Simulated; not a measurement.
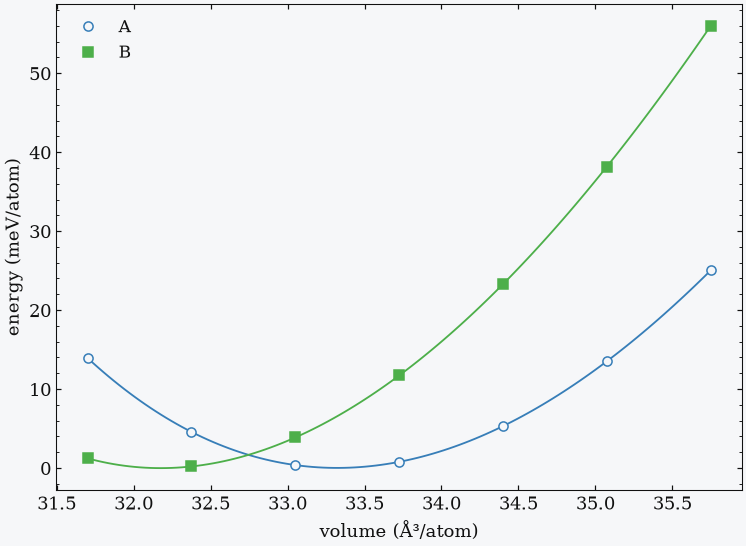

The figure compares two calculations of the energy against volume, each curve from its own zero. The first is for BiTe, space group R-3m (No. 166).

The cell holds 2 atoms.

Method: plane-wave DFT, no spin polarisation; energies at scaled volumes of the given cell, shape and fractions fixed, counted from the fit's minimum, third-order Birch-Murnaghan fit. Level: r2SCAN.

k mesh 7×7×7; occupations Fermi–Dirac; smearing width 0.05 eV; potentials built-in PAW; wave cutoff 500 eV; density cutoff 2000 eV.

In the second, the level changes from r2SCAN to PBEsol. The second calculation uses wave cutoff 420.0 eV and k mesh 7×7×7.

Question: Which of A and B is the second calculation, and what did the change do?

Answer: B. The equilibrium volume falls from 33.32 to 32.18 Å³/atom (−3.4 %) and the bulk modulus rises from 51.6 to 55.0 GPa (+6.6 %).

For both, limits of the calculation: spin-orbit coupling left out, heavy elements; the atomic fractions, and in a volume scan the shape, are frozen while scaling, which makes layered, chain and framework solids too stiff.

V0 and the bulk modulus come from third-order Birch–Murnaghan fits.

Wall times with 2 atoms in the input: PBEsol single point (7 runs), 5.1 to 7.5 s each; r2SCAN single point (7 runs), 12 to 16 s each; PBEsol equation of state, 40 s; r2SCAN equation of state, 92 s. They ran on 2 threads of Intel Xeon at 2.5 GHz (Skylake/Cascade Lake). Each time covers all that its run computed. The hosts were shared, and the program was a development build.
